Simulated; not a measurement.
**Run report: WN2, single-point calculation**

The run: single-point calculation of WN2 (P6₃/mmc, 6 atoms in the cell). Method and program: DFT PBE, scalar-relativistic, plane waves, PAW, PAW set soft_1, no spin polarisation.

The structure derives from a Materials Project entry. Figures and captions count atoms from 1; the log counts them from 0 in places.

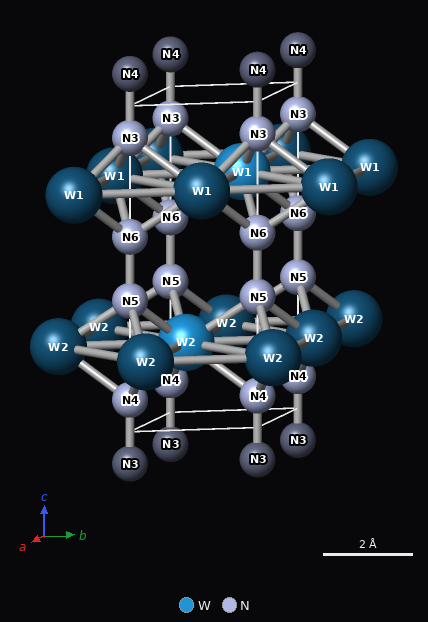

The input geometry (ball-and-stick view of the cell of the calculation, seen slightly off an axis; neighbours outside the cell are drawn fainter; atoms are numbered from 1 in the order of the input). An atom can appear more than once, as a periodic image.

**Input file**
```yaml
crystal:
  lattice:
    - [2.9311249841, 0.0, 0.0]
    - [-1.4655624921, 2.5384286979, 0.0]
    - [0.0, 0.0, 7.4221954937]
  atoms:
    - { symbol: W, position: [0.3333333333, 0.6666666667, 0.75] }
    - { symbol: W, position: [0.6666666667, 0.3333333333, 0.25] }
    - { symbol: "N", position: [0.0, 0.0, 0.9019372779] }
    - { symbol: "N", position: [0.0, 0.0, 0.0980627221] }
    - { symbol: "N", position: [0.0, 0.0, 0.4019372779] }
    - { symbol: "N", position: [0.0, 0.0, 0.5980627221] }
basis:
  ecutwfc: 520.0
kpoints:
  mp_grid: { grid: [12, 12, 4] }
hamiltonian:
  xc: pbe
  pseudopotentials: { kind: paw, paw: { folder: soft_1 } }
scf:
  occupations: { method: gaussian, width: 0.05 }
output:
  forces: true
  stress: true
  eigenvalues: true
  write_density: true
  write_potential: true
  elf: true
  volumetric_format: npy
```

Hardware: 2 threads of Arm Neoverse N1, 98 GiB of memory available, shared host.

Launch command:
```bash
dft run input.yaml --threads 2 --pin off --max-ram 4096MiB --backend cpu --events-out ev --progress --plain --runs-dir out
```

**Log**
```
Engine: dft, aarch64-unknown-linux-gnu
Pseudopotentials: kind: paw
Pseudopotential: W, paw, valence charge 14, recommended cutoff 420 eV (normal), [file]
Pseudopotential: N, paw, valence charge 5, recommended cutoff 420 eV (normal), [file]
Functional definition: PBE
  parameter kappa = 0.804
  parameter beta = 0.06672455060314922
  exchange = pbe_x(kappa = kappa, mu = beta*pi^2/3)
  correlation = pbe_c(beta = beta)
Crystal: 6 atoms, lattice volume = 55.224 Å³
Basis set: ecut = 520 eV, 1515 PW (Γ), exchange–correlation on 48×48×120 points (8 copies of the dense FFT grid, shifted against one another)
Bands: 30, of which v1, the nominal top of the filled ones, is band 24 counted from 1 (23 counted from 0)
Symmetry: 24 space group operations
Space group: P63/mmc (ITA 194), of the structure as read, at distance tolerance 3.8e-5 Å
k-points: 57 of 576
Non-local potential: W, projectors of the file, l = 0: 3, l = 1: 2, l = 2: 2, l = 3: 1
Non-local potential: N, projectors of the file, l = 0: 2, l = 1: 2, l = 2: 1
PAW form: soft (Blöchl's): semilocal exchange-correlation on the pseudo side does not see the compensation charge
PAW one-centre angular grid: W, 590 points (default); XC on 64 Gauss nodes
PAW one-centre angular grid: N, 110 points (default); XC on 64 Gauss nodes
Initial density: superposition of atomic densities (chi_scale 0.1, normalization cell, long waves kept (reshape's long-wave potential 0.00 eV rms))
Initial wavefunctions: pseudopotential atomic-orbital guess
Functional: x = pbe(κ = 0.804, μ = 0.2195149727645171), c = pbe(β = 0.06672455060314922)
SCF iter   1: F=—  HF=-22310.442715 eV  |F-HF|=—  |Δ(HF+E_count)|=         —  Δρ=1.19e-1  dr2=5.87e0  ethr=3.10e-3  ⟨swp⟩=6.0  Hψ=7436  notcnv=0
preconditioner: auto → Resta (q_TF=auto, 2.665 Å⁻¹)  ε∞=6.5  [insulator: Δε(μ)=0.867 eV  Ē_g=12.085 eV  σ=0.050 eV  W_gap=1.00  n_scr=24 (ndim 8)  ℏωp=28.3 eV  f_vac=0.000  D(μ)=0.00/eV (n_scr^D=0)  ε∞_Penn≈6.5]
SCF iter   2: F=—  HF=-22308.972053 eV  |F-HF|=—  |Δ(HF+E_count)|=    1.47e0  Δρ=4.82e-2  dr2=1.02e0  ethr=3.10e-3  ⟨swp⟩=2.1  Hψ=3329  notcnv=0  defer=96
SCF iter   3: F=—  HF=-22308.737028 eV  |F-HF|=—  |Δ(HF+E_count)|=   2.35e-1  Δρ=2.06e-2  dr2=1.92e-1  ethr=2.12e-3  ⟨swp⟩=2.2  Hψ=2595  notcnv=0  defer=96
SCF iter   4: F=—  HF=-22308.707394 eV  |F-HF|=—  |Δ(HF+E_count)|=   2.96e-2  Δρ=4.47e-3  dr2=8.67e-3  ethr=4.01e-4  ⟨swp⟩=2.0  Hψ=2658  notcnv=0  defer=96
SCF iter   5: F=—  HF=-22308.710599 eV  |F-HF|=—  |Δ(HF+E_count)|=   3.20e-3  Δρ=7.38e-4  dr2=2.35e-4  ethr=1.81e-5  ⟨swp⟩=2.2  Hψ=2513  notcnv=0  defer=96
SCF iter   6: F=—  HF=-22308.710840 eV  |F-HF|=—  |Δ(HF+E_count)|=   2.40e-4  Δρ=1.31e-4  dr2=5.03e-6  ethr=4.89e-7  ⟨swp⟩=2.0  Hψ=2542  notcnv=0  defer=96
SCF iter   7: F=—  HF=-22308.710862 eV  |F-HF|=—  |Δ(HF+E_count)|=   2.26e-5  Δρ=1.67e-5  dr2=7.06e-8  ethr=2.08e-10  ⟨swp⟩=13.0  Hψ=13909  notcnv=0
SCF iter   8: F=-22308.710863 eV  HF=-22308.710863 eV  |F-HF|=1.15e-9  |Δ(HF+E_count)|=   1.54e-7  Δρ=2.22e-6  dr2=1.32e-9  ethr=1.47e-10  ⟨swp⟩=6.1  Hψ=10509  notcnv=0
SCF 1 converged in 8 iterations: F = -22308.710863 eV  dr2 = 1.32e-9
  greatest PAW one-centre occupation: 0.999 electrons in one spin orbital (limit 2), on the W atom at site 1 (counted from 0), in its partial waves of l = 0
```

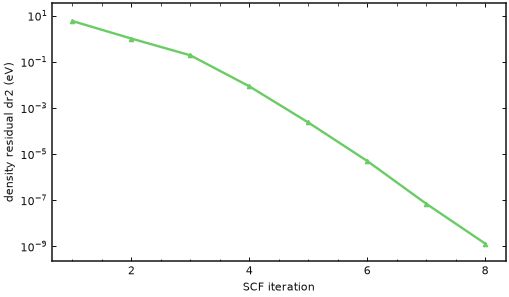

Convergence of the self-consistent field: density residual dr2 against the SCF iteration. The residual falls at every step.

```
SCF converged after 8 iterations
Free energy (F): -22308.710863 eV
Harris-Foulkes:  -22308.710863 eV  (|F-HF|=1.15e-9)
Internal energy: -22308.710863 eV  (E = F + TS)
E sigma→0 (E₀):  -22308.710863 eV
Fermi energy:    18.838051 eV
--- Per-component energies (eV) ---
  E_band       = -140.670395
  E_kinetic    = 1374.231665
  E_local      = -1917.772576  (includes V_loc(G=0)·N_el)
  E_nonlocal   = 89.324326
  E_hartree    = 743.911130
  E_xc         = -775.950051
  E_vxc        = -767.883185  (∫ρ·V_xc dr)
  E_paw        = -17668.539736  (= ΣΔE_a)
  E_vpaw       = -406.392898  (= ΣTr[D̂ρ^β])
  E_aug_tail   = -0.000018  (compensation charges beyond the density's cutoff)
  E_ewald      = -4153.915602
  E_smearing   = -0.000000  (= −TS)
  E_closure    = 0.000000  (closes the sum)
  Σ components = -22308.710863   (vs F -22308.710863, Δ=0.00e0)
--- Forces (eV/Å), atoms counted from 1 ---
  atom   1  W      0.00000000     0.00000000     0.00000000
  atom   2  W     -0.00000000    -0.00000000     0.00000000
  atom   3  N      0.00000000    -0.00000000     3.32059677
  atom   4  N     -0.00000000    -0.00000000    -3.32059677
  atom   5  N     -0.00000000     0.00000000     3.32059677
  atom   6  N      0.00000000    -0.00000000    -3.32059677
  max |Σ_I F_I| component: 1.85e-17 eV/Å
--- Stress (GPa, compression-positive) ---
       19.650560      -0.000000       0.000000
       -0.000000      19.650560       0.000000
        0.000000       0.000000      44.709934
  P = ⅓ Tr σ = 28.0037 GPa (280.037 kbar)
--- Band table (eV; the first three rows and the last of 57) ---
  k-point 0: bands = ["-56.0925", "-56.0919", "-20.4040", "-20.3517", "-20.1858", "-20.1858", "-20.1857", "-20.1857", "-2.3595", "-0.8516", "1.7450", "6.7048", "6.9098", "11.6444", "11.6444", "13.0942", "13.0942", "13.2149", "13.2149", "13.5146", "15.5819", "15.7248", "15.7248", "18.1202", "20.7547", "20.7547", "21.6028", "21.6028", "21.6889", "22.4846"]
  k-point 1: bands = ["-56.0924", "-56.0920", "-20.3964", "-20.3594", "-20.1858", "-20.1858", "-20.1857", "-20.1857", "-2.2090", "-1.2025", "2.3149", "5.0931", "8.6414", "11.7400", "11.7400", "12.3758", "12.5017", "12.5017", "13.9408", "13.9408", "15.4469", "15.4469", "16.4721", "18.0045", "20.8268", "20.8268", "21.4291", "21.4291", "21.7211", "22.6077"]
  k-point 2: bands = ["-56.0922", "-56.0922", "-20.3779", "-20.3779", "-20.1858", "-20.1858", "-20.1858", "-20.1858", "-1.7849", "-1.7849", "3.5586", "3.5586", "10.5350", "10.5350", "12.0269", "12.0269", "12.0269", "12.0269", "14.7640", "14.7640", "14.7640", "14.7640", "17.5013", "17.5013", "21.0821", "21.0821", "21.0821", "21.0821", "21.9735", "21.9735"]
  k-point 56: bands = ["-56.0270", "-56.0270", "-20.8685", "-20.8685", "-20.7162", "-20.7162", "-20.1779", "-20.1779", "-0.6387", "-0.6387", "4.5733", "4.5733", "9.6396", "9.6396", "10.2495", "10.2495", "11.7564", "11.7564", "13.3217", "13.3217", "15.8355", "15.8355", "17.9990", "17.9990", "19.5584", "19.5584", "21.9955", "21.9955", "24.4091", "24.4091"]
```

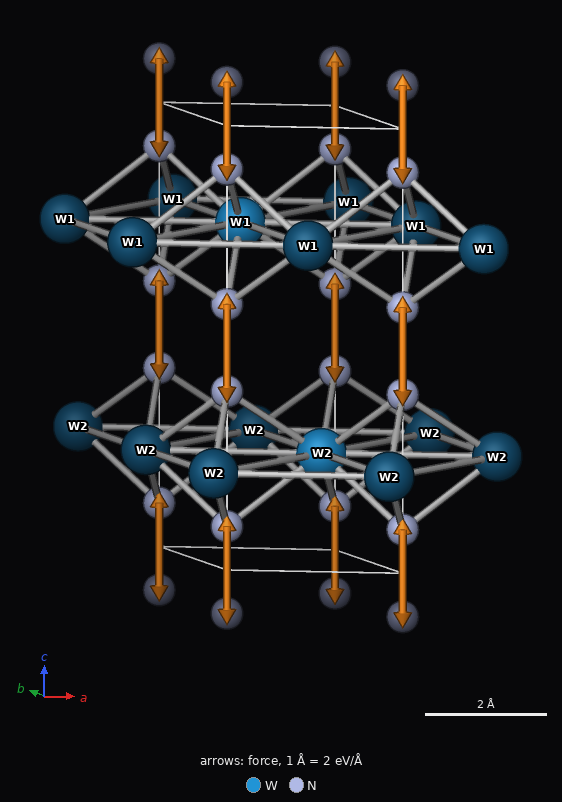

Forces on the atoms as orange arrows (ball-and-stick view of the cell of the calculation, seen slightly off an axis; neighbours outside the cell are drawn fainter; atoms are numbered from 1 in the order of the input). The largest act on all 4 N atoms (3.32 eV/Å). The geometry is not a stationary point of this energy.

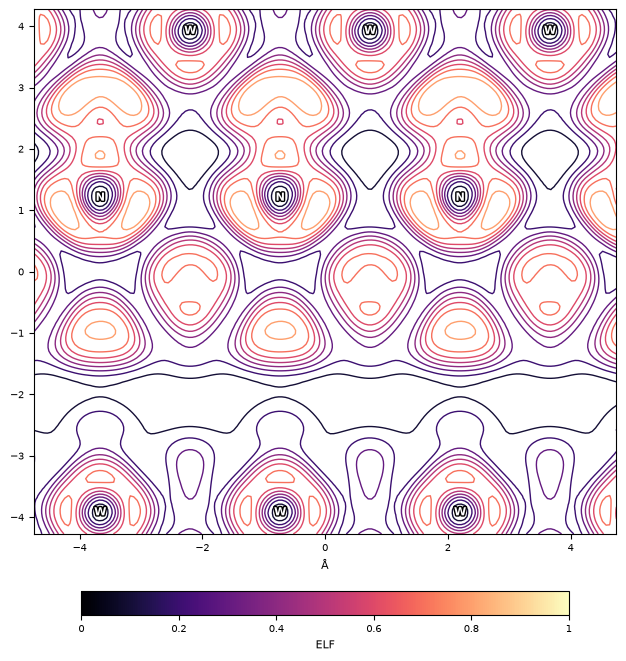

ELF on the (101̄) plane of the conventional cell. The section cuts through W and N sites. W–W (2.93 Å): the ELF is about 0.25 at the midpoint. The strong features right at W lie inside the PAW spheres (semicore, d or f shells) and say nothing about bonding. Core electrons are frozen (PAW), so the fields are smoothed inside the atomic spheres.

**Key numbers**

```tsv
quantity	value
outcome	converged
space group (tolerance 0.01 Å)	P6₃/mmc (194)
electrons treated	48
free energy	−22308.7109 eV
Fermi energy	18.838 eV
gap on the k-point mesh	1.44 eV
pressure	28.00 GPa
largest force (length of the vector)	3.321 eV/Å
wall time	10 s (CPU time 20 s)
peak memory	0.4 GiB
```

Spin–orbit coupling is left out, which matters for W.
